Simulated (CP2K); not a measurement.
## CuPt: 6 runs along one coordinate

System: CuPt (R-3m, 2 atoms in the cell).
Method: Kohn-Sham DFT of a periodic cell, PBE, GTH-PBE with UZH-TZVP basis, no spin polarisation (CP2K 2026.2).

The 6 runs differ only in the geometry, by an even scaling of the cell at fixed fractional positions. The structure derives from a Materials Project entry.

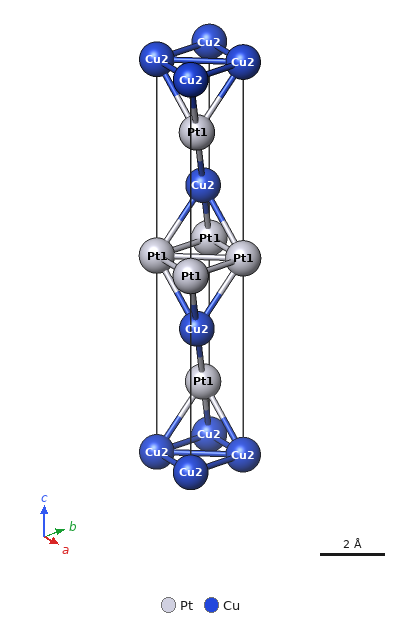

Figure 1. The structure of run 4 (ball-and-stick view of the cell 3 times as large as that of the calculation, set on its symmetry axes, seen slightly off an axis; atoms are numbered from 1 in the order of the input).

### Input of run 4
```
&GLOBAL
  PROJECT cupt_eos
  RUN_TYPE ENERGY_FORCE
  PRINT_LEVEL LOW
&END GLOBAL
&FORCE_EVAL
  METHOD QS
  STRESS_TENSOR ANALYTICAL
  &DFT
    BASIS_SET_FILE_NAME BASIS_MOLOPT_UZH
    POTENTIAL_FILE_NAME POTENTIAL_UZH
    WFN_RESTART_FILE_NAME previous-RESTART.kp
    &MGRID
      CUTOFF 450
      REL_CUTOFF 60
      NGRIDS 5
    &END MGRID
    &QS
      METHOD GPW
      EPS_DEFAULT 1.0E-10
    &END QS
    &KPOINTS
      SCHEME MONKHORST-PACK 11 11 11
      GAMMA_CENTERED T
      SYMMETRY T
      SYMMETRY_BACKEND SPGLIB
    &END KPOINTS
    &SCF
      SCF_GUESS RESTART
      EPS_SCF 1.0E-6
      MAX_SCF 100
      ADDED_MOS 16
      CHOLESKY OFF
      EPS_EIGVAL 1.0E-7
      &DIAGONALIZATION ON
        ALGORITHM STANDARD
      &END DIAGONALIZATION
      &MIXING ON
        METHOD BROYDEN_MIXING
        ALPHA 0.4
        BETA 1.5
        NBUFFER 8
      &END MIXING
      &SMEAR ON
        METHOD FERMI_DIRAC
        ELECTRONIC_TEMPERATURE [K] 580.226
      &END SMEAR
    &END SCF
    &XC
      &XC_FUNCTIONAL PBE
      &END XC_FUNCTIONAL
    &END XC
    &PRINT
      &KPOINTS ON
      &END KPOINTS
      &MULLIKEN ON
      &END MULLIKEN
      &MO ON
        ENERGIES T
        OCCUPATION_NUMBERS T
        &EACH
          QS_SCF 0
        &END EACH
        ADD_LAST NUMERIC
      &END MO
    &END PRINT
  &END DFT
  &SUBSYS
    &CELL
      A 4.5565518179 0.0000000000 0.0000000000
      B 3.7311399447 2.6154845024 0.0000000000
      C 3.7311399447 1.1774977860 2.3354353226
      PERIODIC XYZ
    &END CELL
    &COORD
      Pt  6.0094158537 1.8964911442 1.1677176613
      Cu  0.0000000000 0.0000000000 0.0000000000
    &END COORD
    &KIND Pt
      BASIS_SET TZVP-MOLOPT-PBE-GTH-q18
      POTENTIAL GTH-PBE-q18
    &END KIND
    &KIND Cu
      BASIS_SET TZVP-MOLOPT-PBE-GTH-q11
      POTENTIAL GTH-PBE-q11
    &END KIND
    &PRINT
      &ATOMIC_COORDINATES ON
      &END ATOMIC_COORDINATES
      &CELL ON
      &END CELL
    &END PRINT
  &END SUBSYS
  &PRINT
    &FORCES ON
    &END FORCES
    &STRESS_TENSOR ON
    &END STRESS_TENSOR
  &END PRINT
&END FORCE_EVAL
```

Command:
```bash
OMP_NUM_THREADS=1 cp2k.psmp -i cupt_eos.inp -o cupt_eos.out
```

Lattice vectors (Å) and fractional positions of run 4:
```
   4.556552    0.000000    0.000000
   3.731140    2.615485    0.000000
   3.731140    1.177498    2.335435
Pt  0.500000  0.500000  0.500000
Cu  0.000000  0.000000  0.000000
```

Run 3 differs from it as follows:
```diff
-      A 4.5565518179 0.0000000000 0.0000000000
-      B 3.7311399447 2.6154845024 0.0000000000
-      C 3.7311399447 1.1774977860 2.3354353226
+      A 4.4961930312 0.0000000000 0.0000000000
+      B 3.6817150530 2.5808382441 0.0000000000
+      C 3.6817150530 1.1618999523 2.3044987618
-      Pt  6.0094158537 1.8964911442 1.1677176613
+      Pt  5.9298115686 1.8713690982 1.1522493809
```

### Results, with one run withheld

```csv
run,volume per atom (Å³),"free energy per atom, from the lowest run given (meV)",pressure (GPa)
1,12.825,80.65,23.26
2,13.098,46.51,16.96
3,13.371,?,?
4,13.916,0.18,2.08
5,14.189,0.00,−1.79
6,14.462,6.03,−5.22
```

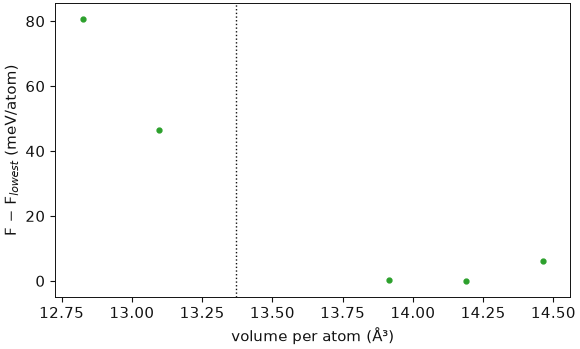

Figure 2. Free energy per atom of the runs given; the dotted line marks run 3.

What should run 3 give?

A cubic polynomial in V^(−2/3) (the Birch–Murnaghan form), fitted to the 5 runs given, misses them by under 0.01 meV per atom. With x = V^(−2/3) − 0.17488 Å⁻², it reads F = 6.2018 + 4350.8 x + 6.8952e+05 x² + 2.377e+06 x³ (meV per atom). At run 3 it gives 22.46 meV per atom, and the run itself gives 22.46. The slope of the fit gives a pressure −dF/dV of 11.38 GPa there, and the run prints 11.39 GPa. The fit has its minimum at 14.059 Å³ per atom, where V d²F/dV² gives 199 GPa. Cell shape and fractional positions are held, so this is the stiffness under even scaling; the relaxed bulk modulus wasn't computed.

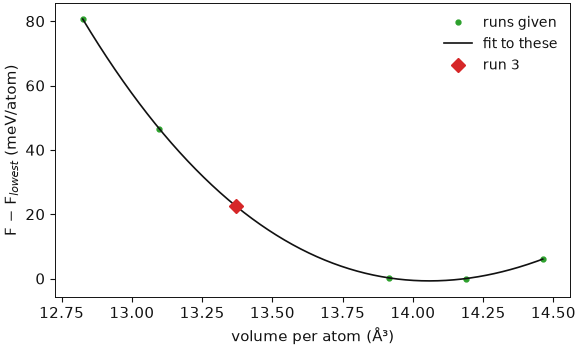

Figure 3. The fit and the withheld run.

### Some lines of the output (run 3)
```
[...]
 CELL| Volume [angstrom^3]:                                            26.741281
 CELL_REF| Volume [angstrom^3]:                                        26.741281
                        Smear method:                                FERMI_DIRAC
  Step     Update method      Time    Convergence         Total energy    Change
  Fermi energy:                                                 0.43099055715539
  Total energy:                                              -168.01123094924512
  Total energy (extrapolated to T->0):                       -168.01105561511511
 MO| E(Fermi):            0.430991 a.u.         11.727849 eV
```

Notes: Spin–orbit coupling is left out, which matters for Pt.

Cost: 6 timed runs behind this (PBE single point; inputs of 2 atoms) needed 3.7 to 5.9 min of wall time each (median 5.4 min), on one thread of Intel Xeon 6975P-C (Granite Rapids). The hosts were shared with other jobs, which can slow a run.
